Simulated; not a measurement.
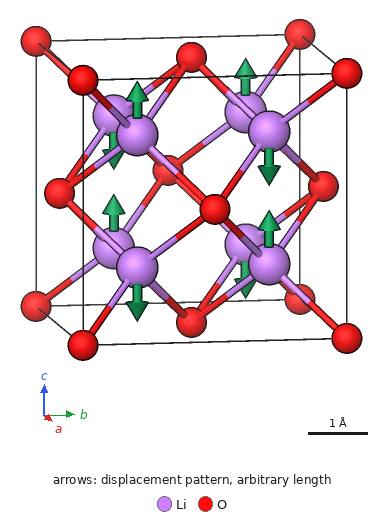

One vibrational mode of solid Li2O at the zone centre. The green arrows are the displacements of the atoms (eigenvector over the root of the mass), of arbitrary overall length and sign. A ball-and-stick model of the conventional cell (4 times the calculation's cell), seen slightly off an axis. Lengths and directions refer to the drawn axes.

The calculation used an electronic-structure code, DFT PBEsol, scalar-relativistic, plane waves, PAW.

Input
```yaml
crystal:
  lattice:
    - [0.0, 2.2899256073, 2.2899256073]
    - [2.2899256073, 0.0, 2.2899256073]
    - [2.2899256073, 2.2899256073, 0.0]
  atoms:
    - { symbol: Li, position: [0.25, 0.25, 0.25] }
    - { symbol: Li, position: [0.75, 0.75, 0.75] }
    - { symbol: O, position: [0.0, 0.0, 0.0] }
basis:
  ecutwfc: 420
kpoints:
  mp_grid: { grid: [8, 8, 8] }
hamiltonian:
  xc: pbesol
scf:
  occupations: { method: fixed }
output:
  eigenvalues: true
phonons:
  method: dfpt
  dielectric: true
  rigid_motions: translations
  eigenvectors: true
```

Run as
```bash
dft run input.yaml --threads 1 --pin off --max-ram 4096MiB --backend cpu --events-out ev --progress --plain --runs-dir out
```

Frequencies are those without the non-analytic (LO–TO) term.

What mode is this, and where does it lie in the spectrum?

Answer. This is the T₂g mode (triply degenerate; one member of the set is drawn) at 16.0 THz, the highest optical level, Raman-active by symmetry. The O atoms stay at rest; atoms of one kind move against one another, with no net shift of their sublattice.

The PBEsol phonon run behind this took 9.7 s on one thread of Arm Neoverse V1, with a peak memory of 0.37 GiB. The host was shared, so the time is rough. The program was a development build.
